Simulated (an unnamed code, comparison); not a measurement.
System: CuTe (vulcanite, orthorhombic Pmmn), space group Pmmn (No. 59).

Computed with the unnamed code: density functional and related methods for the ideal system with static nuclei, beside a published experiment.

The measurement: experimental crystal structure, normal phase cell.

Settings: LDA: 420 eV, k mesh 12×12×6, own relaxed cell; PBEsol: 420 eV, k mesh 14×10×6, own relaxed cell; r2SCAN+D3(BJ): 500 eV, k mesh 14×10×6, own relaxed cell.

Predict the lattice constant c (Pmmn, standard setting) by several levels of theory beside the measured value. The cases: LDA; PBEsol; r2SCAN+D3(BJ).

The measured value is 6.9621 Å. Nearest: r2SCAN+D3(BJ). From nearest to farthest: r2SCAN+D3(BJ) 6.956 (−0.1 %); PBEsol 7.037 (+1.1 %); LDA 6.854 (−1.6 %) (values in Å). The measurement lies within the span of the levels.

| source | lattice constant (Å) |
| --- | --- |
| LDA | 6.854 |
| PBEsol | 7.037 |
| r2SCAN+D3(BJ) | 6.956 |
| measured | 6.962 |

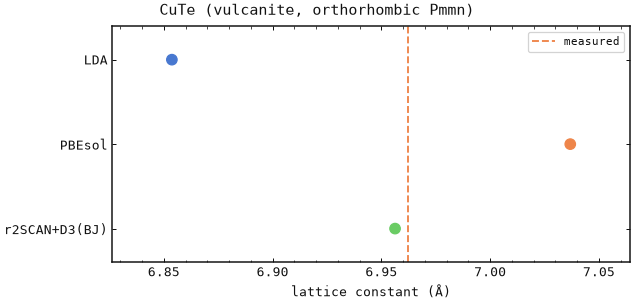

Caveats: measured value quoted from an earlier experiment; about the measurement: experimental structure quoted as calculation input; source and measurement temperature not stated; about the measurement and the calculation: same cell edge, along the layer stacking, of the undistorted Pmmn phase; measured at unstated temperature, computed with static nuclei.

Notes kept with the whole set of runs made for this paper; some concern runs or levels that aren't shown here:
- The LDA cell is sensitive to the k mesh: a moves from 3.315 to 3.165 Å between the 6×6×4 mesh of the earlier, looser relaxation and the final 12×12×6 mesh; a still denser mesh was not tried.
- Warning in the output of r2SCAN+D3(BJ) probe on 6×4×4, r2SCAN+D3(BJ) relax on 14×10×6, r2SCAN+D3(BJ) tightm on 14×10×6: Warning: the engine holds no damping parameters fitted to this dispersion correction and functional, so the run takes those fitted to r2scan beside the three-body term, which d3bj leaves out (hamiltonian.dispersion, under Limitations)
- Cells, moduli and phonons were computed without spin-orbit coupling.
- The runs used are flagged as follows: the dispersion damping is borrowed from a related functional (r2SCAN+D3(BJ) probe on 6×4×4, r2SCAN+D3(BJ) relax on 14×10×6, r2SCAN+D3(BJ) tightm on 14×10×6).
- The levels differ in their occupations: smearing of 0.1 eV for LDA, PBEsol; smearing of 0.15 eV for r2SCAN+D3(BJ).
- Plain PBE (with or without D3, U or spin-orbit coupling) is not among the levels shown.

Wall-clock times with 4 atoms in the input, where recorded: PBEsol single point, 5.4 s on 2 threads; r2SCAN+D3(BJ) single point, 5.6 s on 4 threads; LDA single point, 7.6 s on 2 threads; LDA cell relaxation (2 runs), 62 s to 4.4 min each on 2 threads; r2SCAN+D3(BJ) cell relaxation (2 runs), 3.1 to 3.6 min each on 4 threads; PBEsol cell relaxation, 3.7 min on 2 threads. They ran on AMD EPYC (Zen 3) or Intel Xeon Platinum 8175M (Skylake/Cascade Lake). Launch command of the longest: `dft run input.yaml --threads 2 --pin off --max-ram 5120MiB --backend cpu --events-out ev --progress --plain --runs-dir out`. Each time covers all that its run computed. The hosts were shared, and the unnamed code was a development build.
